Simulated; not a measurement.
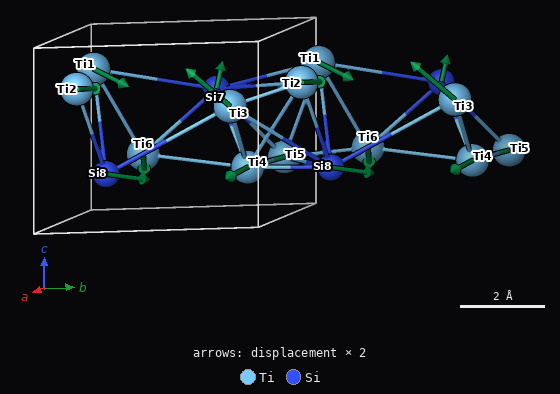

A relaxation of a crystal of Ti₃Si (set up in P1). The starting structure is drawn; green arrows show the displacements (the part carried along by the change of the cell is left out), 2 times their true length.

A ball-and-stick model of the cell of the calculation, repeated 1 × 2 × 1 with one cell outlined, seen slightly off an axis.

Case: all atoms moved at random, sigma 0.4 Å for each component; relaxed back.

All numbers below come from DFT r2SCAN, scalar-relativistic, plane waves, PAW.

The input:
```yaml
crystal:
  lattice:
    - [5.6285599832, 0.0, 0.0]
    - [-2.8142799916, 4.8744759322, 0.0]
    - [0.0, 0.0, 4.5039465943]
  atoms:
    - { symbol: Ti, position: [0.2823866721, 0.0836129042, 0.7917464399] }
    - { symbol: Ti, position: [0.9220714294, 0.1716804879, 0.7637118724] }
    - { symbol: Ti, position: [0.8676404272, 0.8401173629, 0.6400387299] }
    - { symbol: Ti, position: [0.5523257083, 0.8375084209, 0.2714548685] }
    - { symbol: Ti, position: [0.1423416406, 0.8955521479, 0.2715138328] }
    - { symbol: Ti, position: [0.1947535605, 0.281526441, 0.3149057787] }
    - { symbol: Si, position: [0.3386665408, 0.6447411501, 0.6720930044] }
    - { symbol: Si, position: [0.6998140211, 0.2452610852, 0.2745354735] }
basis:
  ecutwfc: 500
kpoints:
  mp_grid: { grid: [6, 6, 8] }
hamiltonian:
  xc: r2scan
scf:
  occupations: { method: gaussian, width: 0.15 }
output:
  forces: true
  stress: true
  eigenvalues: true
relax:
  adjacent_minimum: "off"
  f_tol: 0.01
  max_steps: 80
  cell: { stress_tol: 0.1 }
```

Launched with:
```bash
dft run input.yaml --threads 2 --pin off --max-ram 5120MiB --backend cpu --events-out ev --progress --plain --runs-dir out
```

Q: What did the optimiser do to the structure, and how much energy did it gain?

A: The energy falls by 1638 meV per atom in 8 accepted moves (9 points after the start). The largest force component goes from 8.1 to 0.0033 eV/Å. The pressure goes from 33.61 to −0.02 GPa. The SCF was repeated once at an unchanged geometry on a basis and grid sized afresh for the cell, which shifted the energy by 0.1 meV per atom at most. Ti3 moves most relative to the cell: 0.77 Å along [0 −1 1]. By element the largest moves are Ti 0.77 Å, Si 0.66 Å. Cell: a 5.629 → 6.027 Å (+7.1 %), b 5.629 → 5.480 Å (−2.6 %), c 4.504 → 4.500 Å (−0.1 %), γ 120.0° → 123.3°. Volume +0.5 %. Among the contacts that change: Ti3–Si8 3.310 → 4.686 Å, Ti3–Si8 (another image) 4.136 → 2.870 Å, Ti2–Ti3 3.964 → 2.798 Å, Ti1–Ti3 3.927 → 2.798 Å. New bonds form, among them: Ti1–Ti2 (another periodic image) (3.38 → 2.67 Å), Ti1–Ti3 (3.93 → 2.80 Å), Ti2–Ti3 (3.96 → 2.80 Å), Ti4–Si8 (3.82 → 2.70 Å). Bonds break, among them: Ti1–Ti2 (2.32 → 3.35 Å). The space group (tolerance 0.01 Å) goes from P1 (No. 1) to Cmcm (No. 63).

Time and hardware: the r2SCAN cell relaxation behind this (8 atoms in its input) took 8.7 min of wall time on 2 threads of Intel Xeon 6975P-C (Granite Rapids), with a peak memory of 1.3 GiB. The host was shared, and the program was a development build.
